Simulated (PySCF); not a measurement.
**Converge calculation of Ti**

Ti (1 atom in the cell), computed with Kohn-Sham DFT of a periodic cell in Gaussian orbitals, PBE0, pob-tzvp-rev2 (all-electron), no spin polarisation (PySCF 2.14.0).

The structure derives from an entry of the Crystallography Open Database. It belongs to a series of runs on one base structure; here: basis = pob-tzvp-rev2 (all-electron).

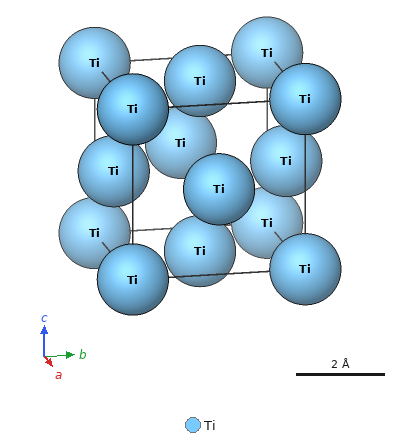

*The input geometry (spheres-only view of the cell 4 times as large as that of the calculation, set on its symmetry axes, seen slightly off an axis).*

Input
```python
import json
import numpy as np
from pyscf.pbc import gto, scf, dft, df

cell = gto.Cell()
cell.basis = 'pob-tzvp-rev2'
cell.fromfile('Ti.xyz')
cell.exp_to_discard = 0.1
cell.precision = 1e-08
cell.max_memory = 2940  # MB
cell.verbose = 4
cell.build()

res = {}
kpts = cell.make_kpts([2, 2, 2])
mf = dft.KRKS(cell, kpts, xc='pbe0', exxdiv='ewald')
mf = mf.density_fit()
mf.with_df._cderi_to_save = 'cderi.h5'
mf.with_df.build(j_only=False)
mf = mf.smearing(sigma=0.00183747, method='fermi')  # hartree
mf.conv_tol = 1e-07
mf.max_cycle = 60

mf.kernel()
res.update(converged=bool(mf.converged), e_tot=mf.e_tot, nelec=cell.nelectron, nao=cell.nao, mesh=list(map(int, cell.mesh)), a=cell.lattice_vectors().tolist(), coords=cell.atom_coords().tolist(),
           mo_energy=[np.real(x).tolist() for x in mf.mo_energy], mo_occ=[np.real(x).tolist() for x in mf.mo_occ])
res.update(e_free=mf.e_free, e_zero=mf.e_zero)
res.update(kpts=cell.get_scaled_kpts(kpts).tolist())
res['parts'] = {k: float(np.real(v)) for k, v in mf.scf_summary.items() if np.isscalar(v)}
json.dump(res, open('results.json', 'w'))
if not mf.converged:
    raise SystemExit('SCF not converged')

print('levels (eV)')
for i, kp in enumerate(res['kpts'][:40]):
    print('k %7.4f %7.4f %7.4f  ' % tuple(kp), ' '.join('%.3f' % (x * 27.211386) for x in res['mo_energy'][i][:16]))

# Mulliken populations
dm, s = np.asarray(mf.make_rdm1()), np.asarray(mf.get_ovlp())
sites = cell.aoslice_by_atom()[:, 2:]
tot = np.einsum('kij,kji->i', dm, s).real / len(kpts)
res['mulliken'] = [cell.atom_charge(i) - tot[a0:a1].sum() for i, (a0, a1) in enumerate(sites)]
print('Mulliken charges', np.round(res['mulliken'], 5))
res['meta_lowdin'] = mf.mulliken_meta()[1].tolist()
res['done'] = True
json.dump(res, open('results.json', 'w'))
```

File Ti.xyz
```
1
Lattice="0.0000000000 2.0300000000 2.0300000000 2.0300000000 0.0000000000 2.0300000000 2.0300000000 2.0300000000 0.0000000000" Properties=species:S:1:pos:R:3 pbc="T T T"
Ti     0.0000000000      0.0000000000      0.0000000000
```

Hardware: 2 threads of Arm Neoverse V1, 24 GiB of memory available, shared host.

Command:
```bash
OMP_NUM_THREADS=2 python -u run.py > log
```

Log
```
Discarded 0 diffused primitive functions, 0 contracted functions

******** <class 'pyscf.pbc.df.df.GDF'> ********
auxbasis = None
exp_to_discard = 0.1
len(kpts) = 8
ETB for Ti: l = 0, exps = 0.263092554 * 2^n , n = 0..17
ETB for Ti: l = 1, exps = 0.441573103058972 * 2^n , n = 0..14
ETB for Ti: l = 2, exps = 0.4178612061545168 * 2^n , n = 0..12
ETB for Ti: l = 3, exps = 0.5437977847472348 * 2^n , n = 0..9
ETB for Ti: l = 4, exps = 0.66367514 * 2^n , n = 0..6
ETB for Ti: l = 5, exps = 0.8636960445434494 * 2^n , n = 0..3
ETB for Ti: l = 6, exps = 1.124 * 2^n , n = 0..0

WARN: Even tempered Gaussians are generated as DF auxbasis for  Ti

Drop 0 primitive fitting functions
make aux basis, num shells = 68, num cGTOs = 318
auxcell.rcut 12.393994875765788

******** <class 'pyscf.pbc.df.rsdf_builder._RSGDFBuilder'> ********
mesh = [7 7 7] (343 PWs)
ke_cutoff = 6.036044667496282
omega = 0.29132433192616924
exclude_d_aux = True
exclude_dd_block = True
j2c_eig_always = False
has_long_range = True

******** <class 'pyscf.pbc.scf.smearing.SmearingKRKS'> ********
method = SmearingKRKS
initial guess = minao
damping factor = 0
level_shift factor = 0
DIIS = <class 'pyscf.scf.diis.CDIIS'>
diis_start_cycle = 1
diis_space = 8
diis_damp = 0
SCF conv_tol = 1e-07
SCF conv_tol_grad = None
SCF max_cycles = 60
direct_scf = True
direct_scf_tol = 1e-13

******** PBC SCF flags ********
N kpts = 8
Exchange divergence treatment (exxdiv) = ewald
    madelung (= occupied orbital energy shift) = 0.29879366069364904
    Total energy shift due to Ewald probe charge = -1/2 * Nelec*madelung = -3.28673026763
Smearing method = fermi
DF object = <pyscf.pbc.df.df.GDF object>
XC functionals = pbe0
small_rho_cutoff = 0
radial grids:
    Treutler-Ahlrichs [JCP 102, 346 (1995); DOI:10.1063/1.469408] (M4) radial grids

becke partition: Becke, JCP 88, 2547 (1988); DOI:10.1063/1.454033
pruning grids: <function nwchem_prune>
grids dens level: 3
symmetrized grids: False
atomic radii adjust function: <function treutler_atomic_radii_adjust>
Set gradient conv threshold to 0.000316228

******** <class 'pyscf.pbc.df.rsdf_builder._RSNucBuilder'> ********
mesh = [11 11 11] (1331 PWs)
ke_cutoff = 16.766790743045224
omega = 0.5013237751737928
exclude_d_aux = False
exclude_dd_block = True
j2c_eig_always = False
has_long_range = True
tot grids = 20098
cell vol = 112.905399  sum(weights) = 112.92001
nelec by numeric integration = 22.000367976286892
init E= -854.459810400953
    sigma = 0.00183747  Optimized mu = 0.655357682497  entropy = 1.42132325775
nelec by numeric integration = 22.00024055035924
    Total E(T) = -849.23668384936  Free energy = -849.239295488207  E0 = -849.237989668783
cycle= 1 E= -849.23668384936  delta_E= 5.22  |g|= 1.51  |ddm|=  228
    sigma = 0.00183747  Optimized mu = 0.529674808536  entropy = 1.32312473986
nelec by numeric integration = 22.000200464861933
    Total E(T) = -849.23532987945  Free energy = -849.237761081466  E0 = -849.236545480458
cycle= 2 E= -849.23532987945  delta_E= 0.00135  |g|= 1.39  |ddm|= 3.74
    sigma = 0.00183747  Optimized mu = 0.595862485907  entropy = 1.32307301638
nelec by numeric integration = 22.000223523656544
    Total E(T) = -849.275305655221  Free energy = -849.277736762197  E0 = -849.276521208709
cycle= 3 E= -849.275305655221  delta_E= -0.04  |g|= 0.159  |ddm|= 1.73
    sigma = 0.00183747  Optimized mu = 0.587566270941  entropy = 1.31979679496
nelec by numeric integration = 22.00022097609561
    Total E(T) = -849.275939750448  Free energy = -849.278364837465  E0 = -849.277152293957
cycle= 4 E= -849.275939750448  delta_E= -0.000634  |g|= 0.00332  |ddm|= 0.216
    sigma = 0.00183747  Optimized mu = 0.58773525374  entropy = 1.09103923447
nelec by numeric integration = 22.00022166111451
    Total E(T) = -849.279702178996  Free energy = -849.281706930858  E0 = -849.280704554927
cycle= 5 E= -849.279702178996  delta_E= -0.00376  |g|= 0.0274  |ddm|= 0.683
    sigma = 0.00183747  Optimized mu = 0.58749384215  entropy = 1.31986524341
nelec by numeric integration = 22.00022096728971
    Total E(T) = -849.275938326618  Free energy = -849.278363539407  E0 = -849.277150933012
cycle= 6 E= -849.275938326618  delta_E= 0.00376  |g|= 0.00128  |ddm|= 0.704
    sigma = 0.00183747  Optimized mu = 0.587563239887  entropy = 1.25513157029
nelec by numeric integration = 22.000221179997542
    Total E(T) = -849.276978313145  Free energy = -849.279284579752  E0 = -849.278131446449
cycle= 7 E= -849.276978313145  delta_E= -0.00104  |g|= 0.00457  |ddm|= 0.328
    sigma = 0.00183747  Optimized mu = 0.587463720453  entropy = 1.3231232453
nelec by numeric integration = 22.000220888333942
    Total E(T) = -849.275883411863  Free energy = -849.278314611132  E0 = -849.277099011498
cycle= 8 E= -849.275883411863  delta_E= 0.00109  |g|= 0.000162  |ddm|= 0.418
    sigma = 0.00183747  Optimized mu = 0.587467046764  entropy = 1.32312481222
nelec by numeric integration = 22.000220890475013
    Total E(T) = -849.275883391566  Free energy = -849.278314593715  E0 = -849.277098992641
cycle= 9 E= -849.275883391566  delta_E= 2.03e-08  |g|= 5.49e-05  |ddm|= 0.005
    sigma = 0.00183747  Optimized mu = 0.58746557133  entropy = 1.32300017886
nelec by numeric integration = 22.0002208849914
    Total E(T) = -849.27588539823  Free energy = -849.278316371369  E0 = -849.277100884799
Extra cycle  E= -849.27588539823  delta_E= -2.01e-06  |g|= 0.000433  |ddm|= 0.0164
converged SCF energy = -849.27588539823
levels (eV)
k  0.0000  0.0000  0.0000   -4854.017 -523.111 -432.879 -432.879 -432.879 -44.878 -19.883 -19.883 -19.883 7.210 17.328 17.328 17.329 19.259 19.259 44.924
k -0.0000 -0.0000  0.5000   -4854.017 -523.112 -432.879 -432.879 -432.879 -44.692 -20.838 -19.991 -19.991 11.156 15.960 15.961 20.776 20.776 22.341 25.629
k  0.0000  0.5000  0.0000   -4854.017 -523.112 -432.879 -432.879 -432.879 -44.692 -20.838 -19.991 -19.991 11.156 15.960 15.961 20.776 20.776 22.341 25.629
k  0.0000  0.5000  0.5000   -4854.018 -523.113 -432.879 -432.879 -432.879 -44.633 -20.777 -20.204 -20.204 11.273 12.318 20.648 21.187 21.187 23.472 28.445
k  0.5000  0.0000  0.0000   -4854.017 -523.112 -432.879 -432.879 -432.879 -44.692 -20.838 -19.991 -19.991 11.156 15.960 15.961 20.776 20.776 22.341 25.629
k  0.5000  0.0000  0.5000   -4854.018 -523.113 -432.879 -432.879 -432.879 -44.633 -20.777 -20.204 -20.204 11.273 12.318 20.648 21.187 21.187 23.472 28.445
k  0.5000  0.5000  0.0000   -4854.018 -523.113 -432.879 -432.879 -432.879 -44.633 -20.777 -20.204 -20.204 11.273 12.318 20.648 21.187 21.187 23.472 28.445
k  0.5000  0.5000  0.5000   -4854.017 -523.112 -432.879 -432.879 -432.879 -44.692 -20.839 -19.991 -19.991 11.157 15.958 15.958 20.776 20.776 22.341 25.629
Mulliken charges [-0.]
 ** Mulliken pop on meta-lowdin orthogonal AOs **
 ** Mulliken pop  **
pop of  0 Ti 1s           1.99999
pop of  0 Ti 2s           1.99986
pop of  0 Ti 3s           1.99973
pop of  0 Ti 4s           0.86680
pop of  0 Ti 5s           0.01597
pop of  0 Ti 6s           0.00032
pop of  0 Ti 2px          1.99996
pop of  0 Ti 2py          1.99996
pop of  0 Ti 2pz          1.99996
pop of  0 Ti 3px          1.99909
pop of  0 Ti 3py          1.99909
pop of  0 Ti 3pz          1.99909
pop of  0 Ti 4px          0.00079
pop of  0 Ti 4py          0.00079
pop of  0 Ti 4pz          0.00079
pop of  0 Ti 5px          0.00011
pop of  0 Ti 5py          0.00011
pop of  0 Ti 5pz          0.00011
pop of  0 Ti 3dxy         0.58218
pop of  0 Ti 3dyz         0.58218
pop of  0 Ti 3dz^2        0.67958
pop of  0 Ti 3dxz         0.58218
pop of  0 Ti 3dx2-y2      0.67958
pop of  0 Ti 4dxy         0.00252
pop of  0 Ti 4dyz         0.00252
pop of  0 Ti 4dz^2        0.00063
pop of  0 Ti 4dxz         0.00252
pop of  0 Ti 4dx2-y2      0.00063
pop of  0 Ti 5dxy         0.00068
pop of  0 Ti 5dyz         0.00068
pop of  0 Ti 5dz^2        0.00038
pop of  0 Ti 5dxz         0.00068
pop of  0 Ti 5dx2-y2      0.00038
pop of  0 Ti 4f-3         0.00002
pop of  0 Ti 4f-2         0.00002
pop of  0 Ti 4f-1         0.00002
pop of  0 Ti 4f+0         0.00001
pop of  0 Ti 4f+1         0.00002
pop of  0 Ti 4f+2         0.00003
pop of  0 Ti 4f+3         0.00002
 ** Mulliken atomic charges  **
charge of    0Ti =      0.00000
```

Results in brief

```csv
quantity,value
outcome,converged
space group (tolerance 0.01 Å),Fm-3m (225)
electrons in bands,22
free energy,−23110.0403 eV
total energy,−23109.9741 eV
Fermi energy of the self-consistent step,15.986 eV
gap on the k-point mesh,none (metallic)
wall time,42 s (CPU time 79 s)
peak memory,0.62 GiB
```

Remarks

Notes on the run: Even tempered Gaussians are generated as DF auxbasis for  Ti. Points of doubt noted for this run: coarse mesh; mesh coarse for exact exchange. The k-point mesh may be coarse for a cell of this size, so the results may not be converged.
